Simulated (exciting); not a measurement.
# Energy of TlCl along an even scaling of the cell

System: TlCl (Fm-3m, 2 atoms in the cell).
Method: Kohn-Sham DFT of a periodic cell, PBE, all-electron LAPW+lo, shipped species files, no spin polarisation (exciting sodium).

The 7 runs differ only in the geometry, by an even scaling of the cell at fixed fractional positions. The structure derives from a Materials Project entry.

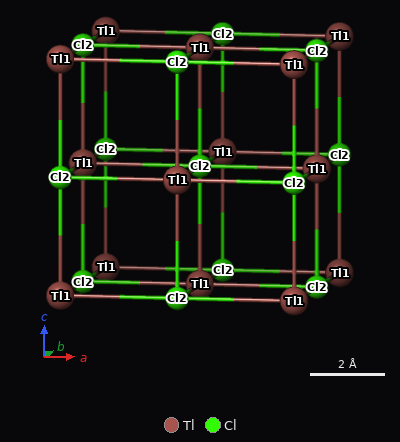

Figure 1. The structure of run 4 (ball-and-stick view of the cell 4 times as large as that of the calculation, set on its symmetry axes, seen slightly off an axis; atoms are numbered from 1 in the order of the input).

### Input of run 4
```
<input>
  <title>TlCl</title>
  <structure speciespath="./" tshift="false">
    <crystal scale="1">
      <basevect>0.000000000000 6.084069189046 6.084069189046</basevect>
      <basevect>6.084069189046 0.000000000000 6.084069189046</basevect>
      <basevect>6.084069189046 6.084069189046 0.000000000000</basevect>
    </crystal>
    <species speciesfile="Tl.xml" rmt="2.3">
      <atom coord="0.000000000000 0.000000000000 0.000000000000"/>
    </species>
    <species speciesfile="Cl.xml" rmt="1.9">
      <atom coord="0.500000000000 0.500000000000 0.500000000000"/>
    </species>
  </structure>
  <groundstate do="fromscratch" ngridk="7 7 7" rgkmax="7.5" gmaxvr="14" lmaxapw="10" lmaxmat="10" lmaxvr="8" xctype="GGA_PBE" stype="Fermi Dirac" swidth="0.00183747" nempty="10" ValenceRelativity="iora*" epsengy="1e-05" epspot="1e-05" maxscl="60" tforce="true" outputlevel="normal"/>
</input>
```

Command:
```bash
OMP_NUM_THREADS=1 exciting_smp
```

Run 2 has the same physical settings and fractional positions; its lattice vectors (Å) are:
```
   0.000000    3.176038    3.176038
   3.176038    0.000000    3.176038
   3.176038    3.176038    0.000000
```

### Results, with one run withheld

| run | volume per atom (Å³) | free energy per atom, from the lowest run given (meV) | gap on the mesh (eV) |
| --- | --- | --- | --- |
| 1 | 31.370 | 24.16 | 2.55 |
| 2 | 32.037 | ? | ? |
| 3 | 32.705 | 8.49 | 2.68 |
| 4 | 33.372 | 4.13 | 2.73 |
| 5 | 34.040 | 1.51 | 2.78 |
| 6 | 34.707 | 0.00 | 2.83 |
| 7 | 35.375 | 1.06 | 2.88 |

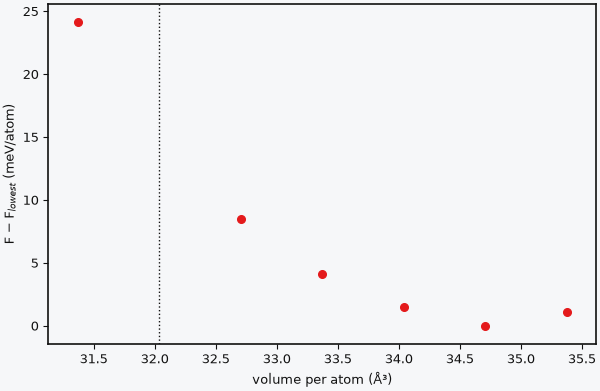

Figure 2. Free energy per atom of the runs given; the dotted line marks run 2.

Fit the runs given and predict run 2.

A cubic polynomial in V^(−2/3) (the Birch–Murnaghan form), fitted to the 6 runs given, misses them by at most 0.31 meV per atom. With x = V^(−2/3) − 0.09613 Å⁻², it reads F = 3.1095 + 2466.3 x + 5.36e+05 x² − 2.8743e+06 x³ (meV per atom). At run 2 it gives 15.29 meV per atom, and the run itself gives 15.32. The fit has its minimum at 34.770 Å³ per atom, where V d²F/dV² gives 20 GPa: the bulk modulus at this level, since symmetry fixes the shape and the positions. The gap on the mesh goes, without turning, from 2.55 eV in run 1 to 2.88 eV in run 7; run 2 has 2.62 eV. These are gaps of this functional on this mesh, which can miss the band edges; they aren't the measured gap.

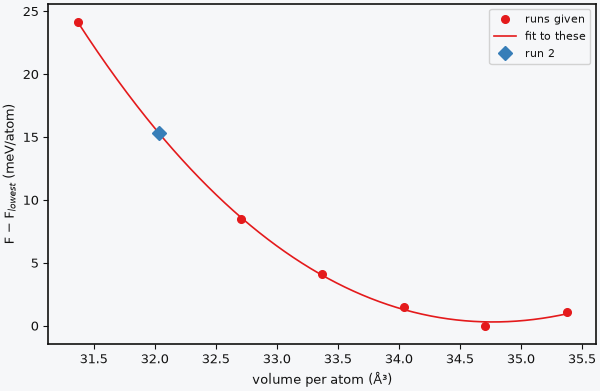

Figure 3. The fit and the withheld run.

### Some lines of the output (run 2)
```
[...]
 Total energy                               :    -20750.14753571
 Fermi energy                               :         0.12606254
 Estimated fundamental gap                  :         0.09613257
 Absolute change in total energy   (target) :  0.596124E-05  ( 0.100000E-04)
 Total energy                               :    -20750.14750313
 Estimated fundamental gap                  :         0.09613256
 Absolute change in total energy   (target) :  0.325848E-04  ( 0.100000E-04)
 Total energy                               :    -20750.14751593
 Absolute change in total energy   (target) :  0.128010E-04  ( 0.100000E-04)
 Total energy                               :    -20750.14751445
 Absolute change in total energy   (target) :  0.148267E-05  ( 0.100000E-04)
 Total energy                               :    -20750.14751440
 Absolute change in total energy   (target) :  0.431719E-07  ( 0.100000E-04)
 Total energy                               :    -20750.14751418
```

Notes: Spin–orbit coupling is left out, which matters for Tl.

Wall times with 2 atoms in the input: PBE single point, 2.9 min; PBE equation of state (6 runs), 2.5 to 3.3 min each. They ran on one thread of Arm Neoverse N1. The times give a sense of scale, and aren't a controlled comparison. The hosts were shared with other jobs.
